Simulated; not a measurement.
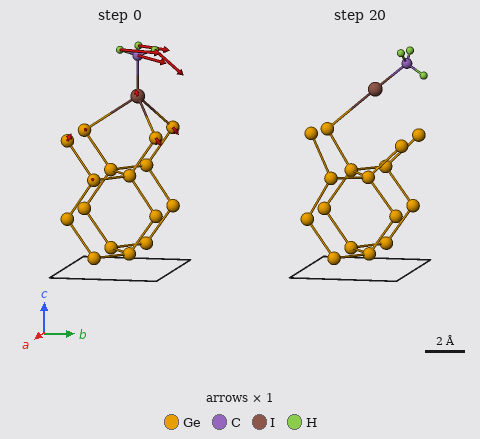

The structure of a slab of composition Ge$_{16}$H$_{3}$CI (cut from the Fd-3m phase) before (left) and after (right) a constrained relaxation, at one scale. The red arrows give the displacements, at their true length.

The picture is a ball-and-stick view of the cell of the calculation, outlined in the plane, without the vacuum (origin shifted), seen slightly off an axis.

Case: 1 CH3I a cell, donor, over a hollow Ge-Ge-Ge site. The slab is the (1 1 0) face of Ge with CH3I on it. 8 atoms are held fixed.

The calculation used DFT PBE+D3(BJ), scalar-relativistic, plane waves, PAW. Set-up: plane-wave cutoff 420 eV; k-point mesh 3 × 4 × 1; occupations gaussian; smearing width 0.1 eV; no spin polarisation; dipole correction; atoms relaxed in a fixed cell; force threshold 0.04 eV/Å; at most 100 steps.

Question: Describe what moved and what it gained.

Answer: The atom that moves furthest is an H atom (2.20 Å within the plane). By element the largest moves are H 2.20 Å, C 1.58 Å, Ge 0.52 Å, I 0.38 Å. The cell doesn't change. Near-neighbour distances that change, for instance: Ge–I 3.100 → 3.890 Å, Ge–I 3.100 → 3.790 Å, Ge–Ge 2.468 → 2.559 Å, Ge–I 3.405 → 3.322 Å. Bond angles that change, for instance: Ge–Ge–Ge 109.3° → 85.5°, Ge–Ge–Ge 109.3° → 85.9°, Ge–Ge–Ge 109.3° → 127.7°. The energy falls by 0.990 eV per cell of the calculation in 19 accepted moves (20 points after the start). Largest force component: 1.6 eV/Å at the start, 0.019 eV/Å at the end. The line search rejected the trial step at point 19 of the run, counted from 0. Cost: 20 min on 4 threads of Arm Neoverse V1, with other jobs on the host, peak memory 3.9 GiB.

Limits of the set-up: the periodic images lie only 5.7 Å apart, so the values are limited by the cell's size.
